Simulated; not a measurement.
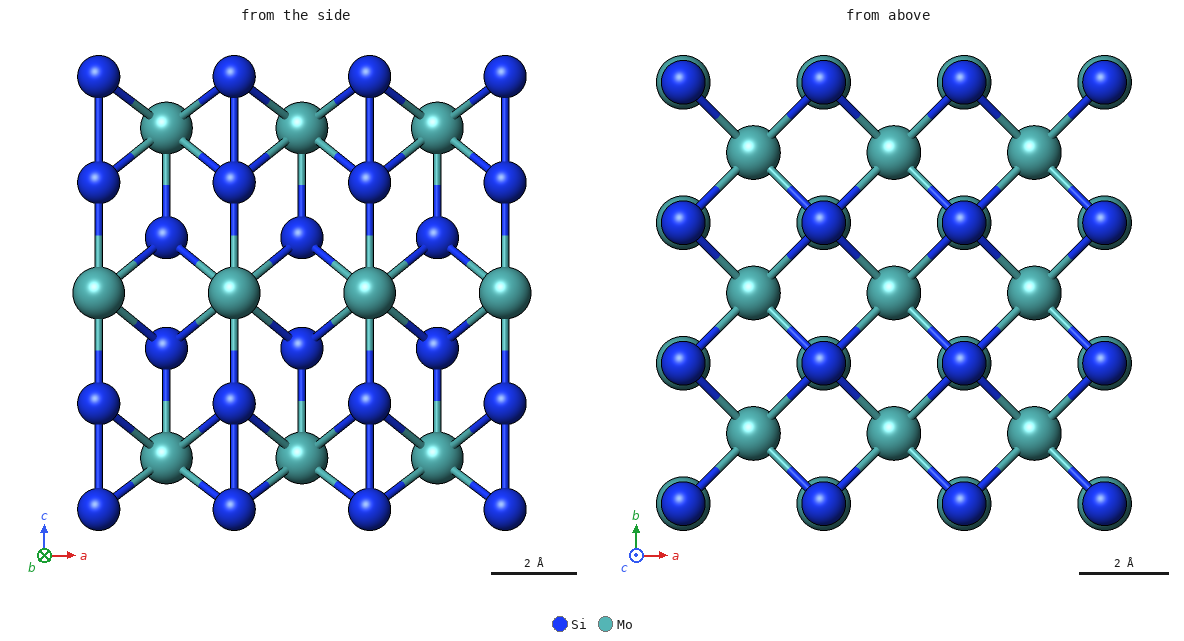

A ball-and-stick picture of a periodic slab, seen from the side and from above. The surface normal points up in side views; the vacuum is left out. 3×3 cells are drawn in the plane, with atoms at the edges repeated.

The cell holds 6 Si, 3 Mo. The slab was cut from bulk Si2Mo (I4/mmm).

### Which species face the vacuum on either side?

The top face ends in Si, the bottom face in Si. The two faces are alike.

### How far does the slab extend along the normal?

About 10 Å from the lowest to the highest atom.

### State the number of planes and their content from above.

Nine planes: Si / Mo / Si / Si / Mo / Si / Si / Mo / Si.

### Which crystal face is exposed?

(0 0 1).

All computed values are from DFT PBEsol, scalar-relativistic, plane waves, PAW. Settings: wavefunction cutoff 420 eV, k-grid 11×11×1, Gaussian smearing of 0.1 eV, no spin polarisation.

### Predict the work functions of both surfaces.

4.47 eV on both faces.

The starting point was a structure based on an entry of the Crystallography Open Database, from which, or from its relaxed cell, a slab was cut. The atoms were relaxed in a fixed cell with DFT PBEsol, scalar-relativistic, plane waves, PAW.

Timing: the PBEsol relaxation behind this (9 atoms in its input) took 5.3 min of wall time on one thread of Arm Neoverse N1, with a peak memory of 0.54 GiB. The command was `dft run input.yaml --threads 1 --pin off --max-ram 2560MiB --backend cpu --events-out ev --progress --plain --runs-dir out`. The host was shared with other jobs. The program was a development build.
